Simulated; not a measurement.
# Ga6AsP5: what the fields show

```cif
data_structure
_symmetry_space_group_name_H-M 'P 1'
_symmetry_Int_Tables_number 1
_cell_length_a 3.9208
_cell_length_b 11.7624
_cell_length_c 5.5436
_cell_angle_alpha 90.000
_cell_angle_beta 90.000
_cell_angle_gamma 90.000
_cell_volume 255.67
loop_
_atom_site_label
_atom_site_type_symbol
_atom_site_fract_x
_atom_site_fract_y
_atom_site_fract_z
_atom_site_occupancy
Ga1 Ga 0.00000 0.67259 0.99657 1
As1 As 0.00000 0.50000 0.24976 1
Ga2 Ga 0.50000 0.50000 0.51425 1
P1 P 0.50000 0.33012 0.75043 1
Ga3 Ga 0.00000 0.32741 0.99657 1
P2 P 0.00000 0.16421 0.25004 1
Ga4 Ga 0.50000 0.16540 0.49750 1
P3 P 0.50000 0.00000 0.74918 1
Ga5 Ga 0.00000 0.00000 0.99775 1
P4 P 0.00000 0.83579 0.25004 1
Ga6 Ga 0.50000 0.83460 0.49750 1
P5 P 0.50000 0.66988 0.75043 1
```

Space group Pmm2.

These are results of DFT PBE, scalar-relativistic, plane waves, PAW, not measurements.

The density is the valence pseudo-density of a PAW calculation; it isn't the true density close to the nuclei.

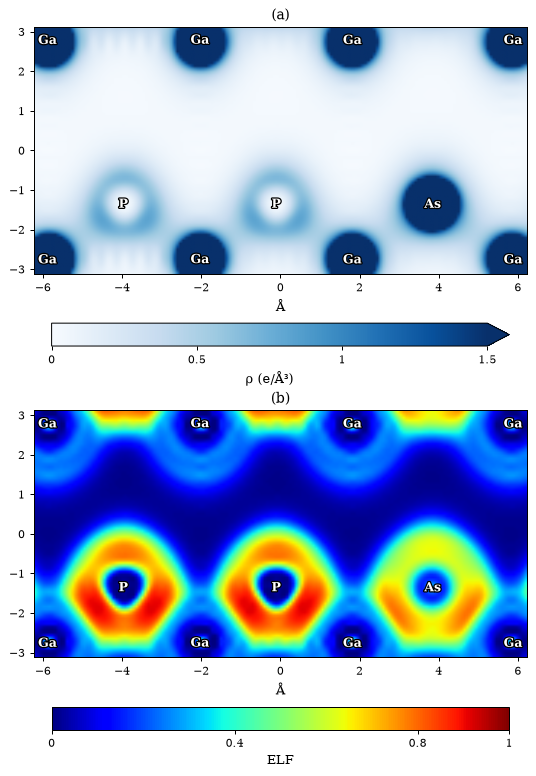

Figure 1. (a) valence electron density; (b) ELF on the (100) plane of the conventional cell.

**Interpret the plot.**

The plane passes through Ga, As and P nuclei. Ga–P (2.38 Å): ρ at the midpoint is about 0.53 e/Å³; the ELF peaks at about 0.90 in the valence shell of P, 0.9 Å from its nucleus, and is about 0.75 at the midpoint. Ga–As (2.47 Å): ρ at the midpoint is about 0.48 e/Å³; the ELF peaks at about 0.80 between the atoms (localised, covalent bonding). Between the atoms the lowest density in this plane is 0.009 e/Å³.

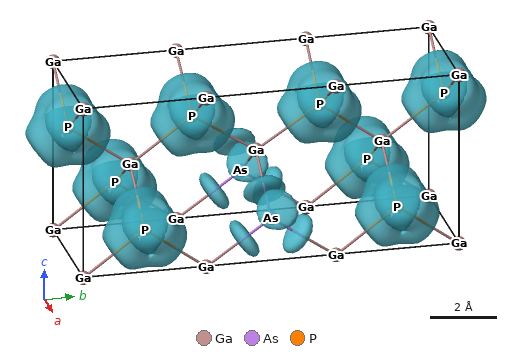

Figure 2. Isosurface of the ELF at 0.7 (cyan), seen at an oblique angle. Core shells and regions of very low density are left out. Sticks mark near contacts.

**Where are the electrons localised?**

The surface consists of four regions between bonded As–Ga atoms (shared pairs) and five regions on P in which the atom's valence shell and bonds are merged, counted in one cell of 12 atoms. Any copies at cell faces, edges or corners count once. Profiles from the grid: Ga–As (2.45 Å): the ELF peaks at about 0.80 between the atoms; localised, covalent bonding.

**Does the calculation make it a metal, or give it a gap?**

It is gapped, with a Kohn–Sham gap of 1.2 eV at the computed k-points (the band edges may lie off the mesh, which would make the gap smaller).

Run time: the PBE cell relaxation behind this (12 atoms in its input) took 2.7 min of wall time on 2 threads of Intel Xeon 6975P-C (Granite Rapids), with a peak memory of 1.1 GiB. Command: `dft run input.yaml --threads 2 --pin off --max-ram 5120MiB --backend cpu --events-out ev --progress --plain --runs-dir out`. The host was shared, so the time is rough. The program was a development build.
